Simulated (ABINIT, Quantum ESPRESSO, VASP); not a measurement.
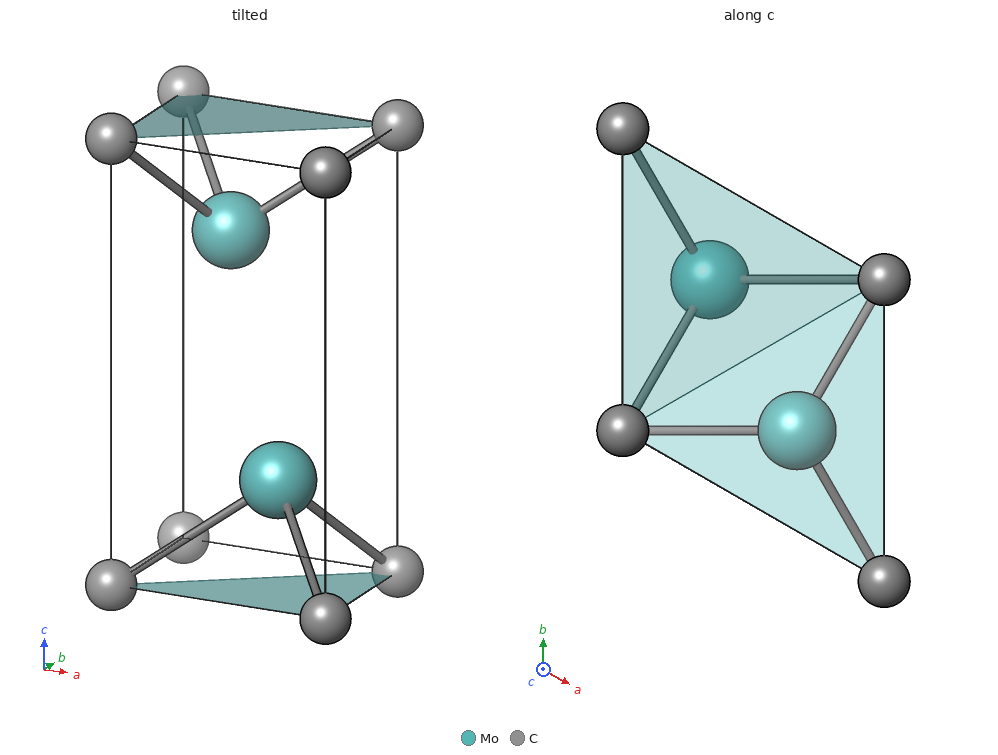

Mo2C, space group P-3m1 (No. 164), a = 3.056 Å, b = 3.056 Å, c = 4.639 Å, α = 90.00°, β = 90.00°, γ = 120.00° (12.51 Å³/atom). Drawn in the polyhedral manner and seen slightly off an axis and along the c axis. Atoms at the boundary of the conventional unit cell (the box) are drawn once for each face, edge or corner they touch. The cell is a structure listed in the Materials Project. It needn't be the stable form of this composition.

The cell was scaled uniformly, at fixed shape and fractional positions, in three programs or potential sets. Alike in all runs: functional PBE; k mesh 10 × 10 × 6 on the run's cell of 3 atoms; occupations fermi-dirac, width 0.05 eV; no spin polarisation; no spin-orbit coupling.

Energies from VASP (PBE potentials, release 64 Mo_sv, C):

| volume (Å³/atom) | E − E(lowest point) (meV/atom) |
| --- | --- |
| 11.757 | 60.12 |
| 12.007 | 28.57 |
| 12.257 | 8.93 |
| 12.507 | 0.00 |
| 12.757 | 0.71 |
| 13.007 | 10.08 |
| 13.257 | 27.25 |

Q: What equilibrium volume and bulk modulus do these points give?

A: V0 = 12.61 Å³/atom, B0 = 297 GPa and B0′ = 4.3. V0 lies 0.8 % above the volume of the cell as given.

The same fit in all programs:

| program | V0 (Å³/atom) | B0 (GPa) | B0′ |
| --- | --- | --- | --- |
| VASP (PBE potentials, release 64 Mo_sv, C) | 12.61 | 297 | 4.3 |
| Quantum ESPRESSO (SSSP 1.3 efficiency) | 12.58 | 298 | 4.3 |
| ABINIT (JTH PAW PBE v2.0) | ? | ? | ? |

Q: What does ABINIT (JTH PAW PBE v2.0) give?

A: V0 = 12.61 Å³/atom, B0 = 298 GPa and B0′ = 4.2. The other rows span 12.58 to 12.61 Å³/atom and 297 to 298 GPa.

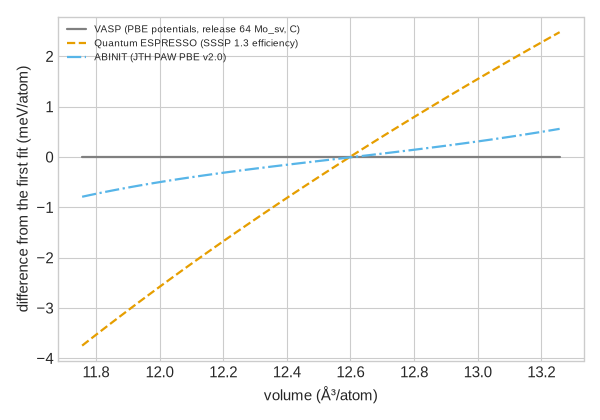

Each fitted curve, counted from its own minimum, less that of VASP (PBE potentials, release 64 Mo_sv, C). With one functional throughout, the spread comes from potentials, basis sets and numerical settings; B0′ is uncertain by a few tenths over so narrow a range.

Caveat: the cell was scaled at fixed shape and fractional positions, which overstates the stiffness of a crystal with free parameters, most of all of layers and chains.

Wall-clock times with 3 atoms in the input: PBE equation of state in Quantum ESPRESSO, 4.6 min on one thread of Arm Neoverse V2. The times give a sense of scale. The hosts were shared, so the times are rough. The version of Quantum ESPRESSO was 7.5.
